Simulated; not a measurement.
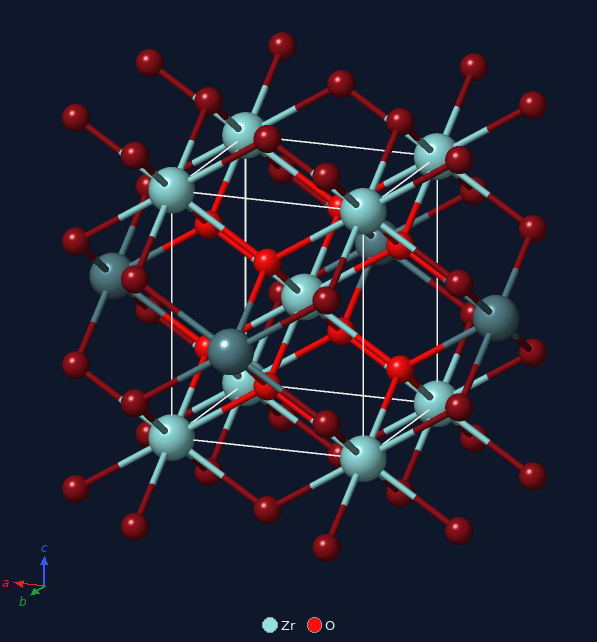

The image is a ball-and-stick drawing of a crystal, viewed from a general direction. The conventional unit cell is drawn as a box. Bonds that leave the box are completed with the atoms at their other ends, in fainter colours.

ZrO2, space group I4/mmm (No. 139), a = 3.87 Å, b = 3.87 Å, c = 4.87 Å, α = 90.00°, β = 90.00°, γ = 90.00°.

Computational set-up: DFT PBE, scalar-relativistic, plane waves, PAW, a 420 eV plane-wave basis, k-points about 0.26 Å⁻¹ apart, Gaussian smearing of 0.05 eV, no spin polarisation.

**What does the calculation say: metal or gapped?**

A semiconductor at this level, with a gap of 1.67 eV on the k-mesh (the true edges may lie between mesh points, so the gap can be somewhat smaller).

**Give the pressure and its sign.**

The computed pressure is -16.2 GPa (stretched: it would shrink). The stress isn't hydrostatic: its largest component is 31.1 GPa in size.

Starting structure: a structure as deposited in the Crystallography Open Database. The cell was then strained or its atoms displaced on purpose. A calculation with the program used it as input.

At this level of theory the run's own cell isn't at rest (stretched, at -16 GPa), so its distances can differ from those at equilibrium, the more so the softer the solid.

Run time: the PBE single point behind this (3 atoms in its input) took 2 s of wall time on one thread of Arm Neoverse V1, with a peak memory of 0.31 GiB. Command: `dft run input.yaml --threads 1 --pin off --max-ram 2560MiB --backend cpu --events-out ev --progress --plain --runs-dir out`. The host was shared, and the program was a development build.
